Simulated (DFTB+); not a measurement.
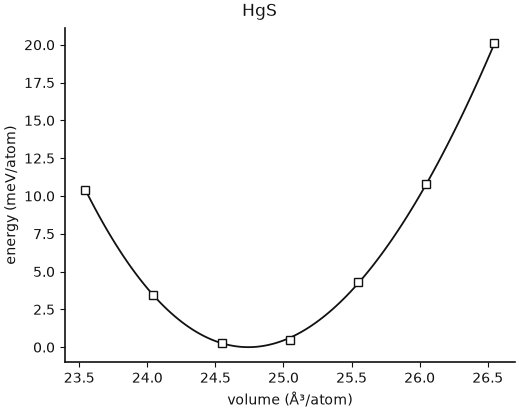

The picture above shows the energy against volume for HgS, space group F-43m (No. 216).

Cell as given: a = 4.138 Å, b = 4.138 Å, c = 4.138 Å, α = 60.00°, β = 60.00°, γ = 60.00°; 2 atoms.

Method: tight-binding or semiempirical theory, no spin polarisation; energies at scaled volumes of the given cell, shape and fractions fixed, counted from the fit's minimum, third-order Birch-Murnaghan fit (DFTB+ 25.1). Level: GFN2-xTB.

```json
{"setting": "k mesh", "value": "3×3×3"}
{"setting": "occupations", "value": "Fermi–Dirac"}
{"setting": "smearing width", "value": "0.05 eV"}
{"setting": "potentials", "value": "the method's own minimal valence basis"}
{"setting": "program settings", "value": "supercell 2,2,2, atoms in supercell 16"}
```

> How stiff is the solid, and where is its volume at rest?

A third-order Birch–Murnaghan fit gives V0 = 24.74 Å³/atom, B0 = 53.8 GPa and B′ = 3.2.

Limits of the calculation: older periodic electrostatics; periodic multipoles; spin-orbit coupling left out, heavy elements.

The computed values:

| volume (Å³/atom) | energy (meV/atom) |
| --- | --- |
| 23.54 | 10.39 |
| 24.05 | 3.48 |
| 24.55 | 0.27 |
| 25.05 | 0.50 |
| 25.55 | 4.32 |
| 26.05 | 10.79 |
| 26.55 | 20.09 |

Timing: 8 timed runs behind this needed 3.3 to 27 s of wall time each (median 4 s), on one thread of Intel Xeon Platinum 8488C (Sapphire Rapids). Launch command: `dftb+ > dftb.out`. The hosts were shared with other jobs, which can slow a run.
